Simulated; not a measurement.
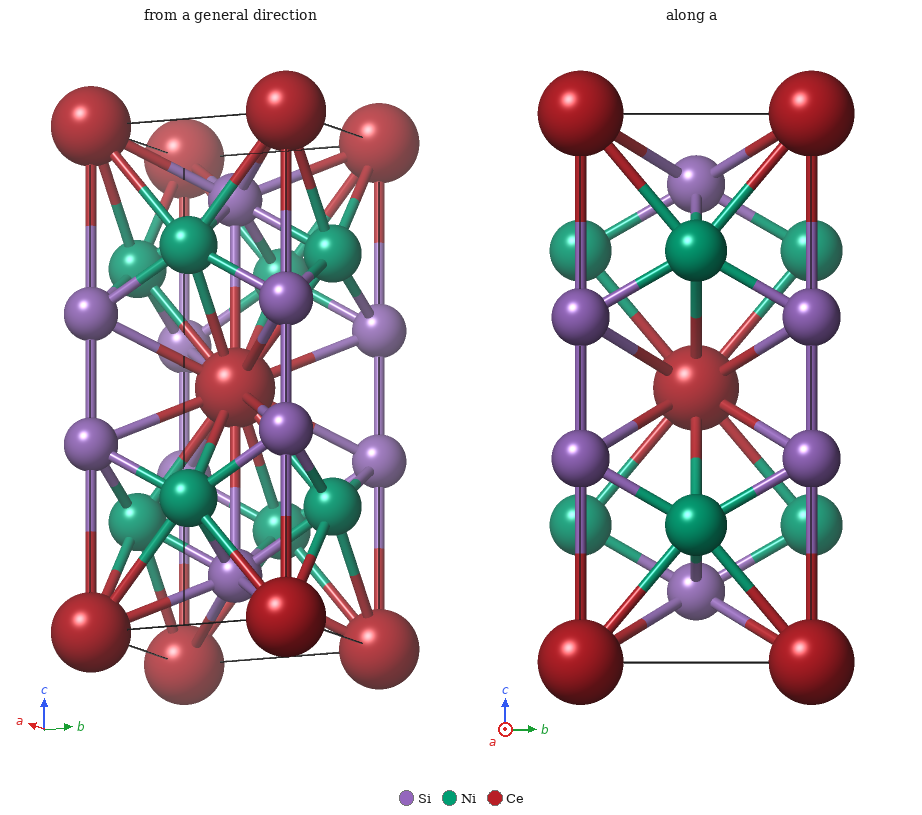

Crystal structure, ball-and-stick style, seen from a general direction and along the a axis. One conventional unit cell is framed, with atoms on its boundary repeated.

The composition is CeSi₂Ni₂.

Q: Which prototype does it follow?

A: ThCr₂Si₂ type.

Q: What is Ce bonded to?

A: Ten Si and eight Ni.

Q: How far does the bonding extend?

A: The bonds build a three-dimensional framework.

Shown is a structure as deposited in the Crystallography Open Database, scaled to 100.3 % of the listed volume, as it stood before any relaxation. It went into a calculation with the program.

Time and hardware: the run behind this (5 atoms in its input) took 14 min on one thread (processor not recorded). The program was a development build.
